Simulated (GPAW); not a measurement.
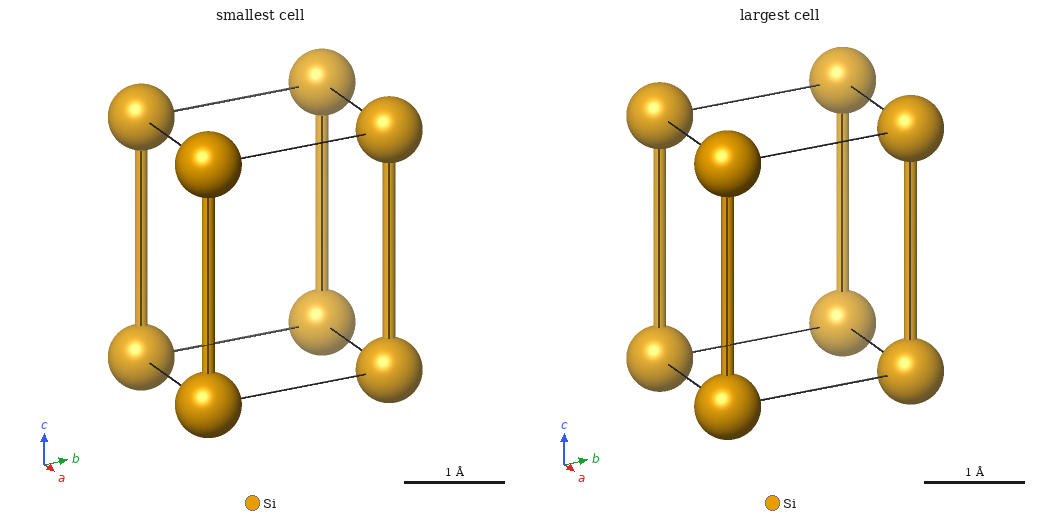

Si, simple hexagonal, space group P6/mmm (No. 191), relaxed (cell and atoms, zero pressure) with five choices of dispersion term on top of PBEsol; the smallest and the largest of the relaxed conventional cells are drawn to one scale (sticks follow a distance rule). The start was a structure listed in the Materials Project. This isn't the form of Si at room conditions, which is diamond.

Alike in all runs: GPAW 26.7.0; functional PBEsol; potentials PAW data sets generated in the run's folder for this functional; cutoff 600 eV; k mesh 12 × 12 × 11 on the run's cell of 1 atom; occupations fermi-dirac, width 0.05 eV; no spin polarisation; no spin-orbit coupling. All runs are metallic.

```tsv
level	volume (Å³/atom)	a (Å)	c (Å)
D4	14.46	2.596	2.477
D3(BJ)	14.28	2.586	2.466
none	14.79	2.617	2.493
D3	14.59	2.604	2.484
D3(BJ)-ATM	?	?	?
```

> Fill in the row of D3(BJ)-ATM.

Volume 14.33 Å³/atom; a 2.588 Å; c 2.470 Å. That is between D3(BJ) and D4 in volume.

> Order the levels by the relaxed volume, smallest first.

D3(BJ) (14.28 Å³/atom), D3(BJ)-ATM (14.33 Å³/atom), D4 (14.46 Å³/atom), D3 (14.59 Å³/atom), none (14.79 Å³/atom). Rows within a few tenths of a per cent can't be told apart.

Caveat: the grids may change between steps; pairwise dispersion terms can overbind metals strongly.

Run times: 5 timed runs behind this took 26 to 33 s of wall time each (median 28 s), on one thread of Intel Xeon Platinum 8259CL (Skylake/Cascade Lake). Among them: PBEsol cell relaxation, 26 s; PBEsol+D4 cell relaxation, 28 s; PBEsol+D3(BJ) cell relaxation, 30 s; PBEsol+D3 cell relaxation, 33 s. The times give a sense of scale, and aren't a controlled comparison. The hosts were shared, so the times are rough.
